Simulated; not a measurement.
ScAg: several calculations on one system

## 1. Vibrations

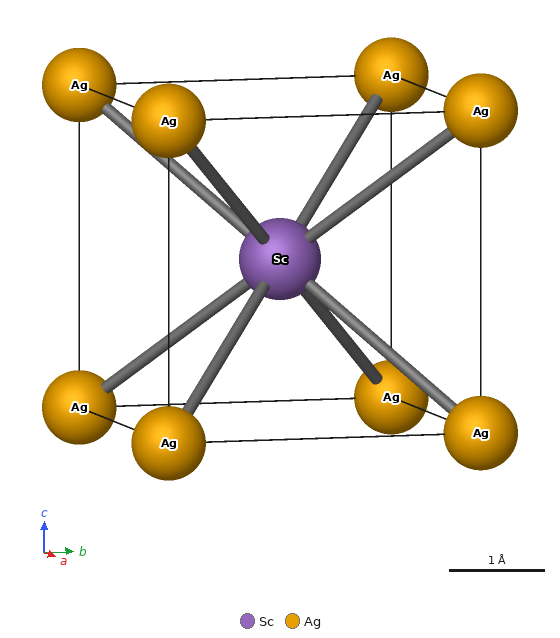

Lattice vibrations of solid ScAg at 0.98 times its rest volume, space group Pm-3m (No. 221), at the zone centre. Style: ball-and-stick. Shown: the cell of the calculation, slightly off an axis.

The calculation used DFT PBE, scalar-relativistic, plane waves, PAW. Settings: plane-wave cutoff 420 eV; k-point mesh 12 × 12 × 12; occupations fermi dirac; smearing width 0.15 eV; no spin polarisation.

The frequencies depend somewhat on the k-mesh and the smearing.

### Which optical modes does it have, at what frequencies, and is it stable there?

The calculation's cell holds 2 atoms, so there are 3 optical modes, in 1 level. The optical modes span T₁u. No level is unstable.

```tsv
level	symmetry	frequency (cm⁻¹)	activity
1	T₁u	166	infrared-active
```

The crystal is a metal, so free carriers screen the infrared response.

The modes drawn as arrows (one member of each degenerate set):

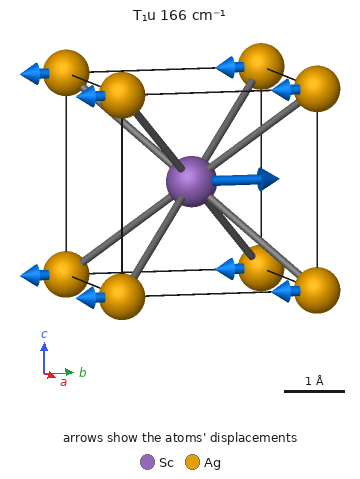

## 2. Vibrations

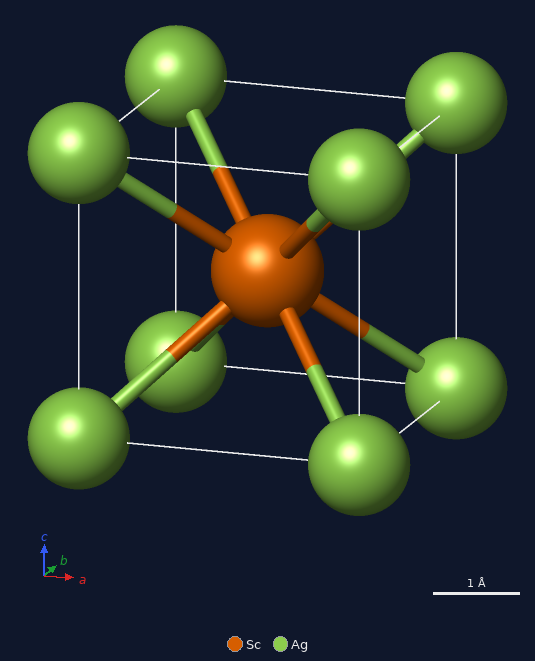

Normal modes of a crystal of ScAg at 1.02 times its rest volume, space group Pm-3m (No. 221), at the zone centre. Style: ball-and-stick. Shown: the cell of the calculation, slightly off an axis.

These are results of DFT PBE, scalar-relativistic, plane waves, PAW, not measurements. Set-up: plane-wave cutoff 420 eV; k-point mesh 12 × 12 × 12; occupations fermi dirac; smearing width 0.15 eV; no spin polarisation.

The frequencies depend somewhat on the k-mesh and the smearing.

### List the optical modes.

The calculation's cell holds 2 atoms, so there are 3 optical modes, in 1 level. The optical modes span T₁u. No level is unstable.

```json
{"level": "1", "symmetry": "T₁u", "frequency (cm⁻¹)": "152", "activity": "infrared-active"}
```

The crystal is a metal, so free carriers screen the infrared response.

The displacement patterns (one member of each degenerate set):

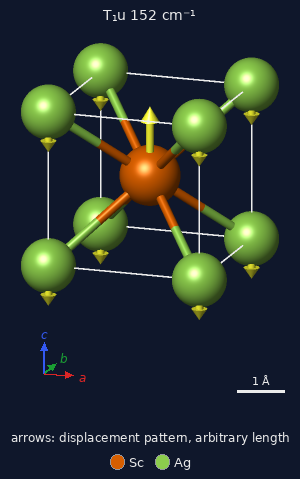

## 3. Softest mode

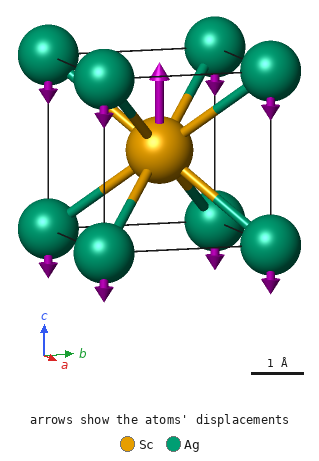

The lowest optical mode of crystalline ScAg, space group Pm-3m (No. 221), at the zone centre. Displacements are drawn as purple arrows; their common scale and sign are arbitrary. Style: ball-and-stick. Shown: the cell of the calculation, slightly off an axis.

Method: DFT PBE, scalar-relativistic, plane waves, PAW.

Input
```yaml
crystal:
  lattice:
    - [3.4403195389, 0.0, 0.0]
    - [0.0, 3.4403195389, 0.0]
    - [0.0, 0.0, 3.4403195389]
  atoms:
    - { symbol: Sc, position: [0.5, 0.5, 0.5] }
    - { symbol: Ag, position: [0.0, 0.0, 0.0] }
basis:
  ecutwfc: 420
kpoints:
  mp_grid: { grid: [12, 12, 12] }
hamiltonian:
  xc: pbe
scf:
  occupations: { method: fermi_dirac, width: 0.15 }
output:
  eigenvalues: true
phonons:
  method: dfpt
  eigenvectors: true
```

The frequencies depend somewhat on the k-mesh and the smearing.

> Is the structure stable against all modes at this point?

Yes: this softest mode has a real frequency, and so have all others here. That speaks for this wave vector alone: the rest of the zone wasn't checked in this run. This is the T₁u mode (triply degenerate; one member of the set is drawn) at 159 cm⁻¹, the only optical level, infrared-active by symmetry. The Sc sublattice moves against the Ag sublattice, along c; the kinetic energy is shared as Sc 71 %, Ag 29 %. The crystal is a metal, so free carriers screen the infrared response.

Time and hardware: 3 timed runs behind this (PBE phonon) took 33 to 36 s of wall time each, on one thread (processor not recorded). The program was a development build.
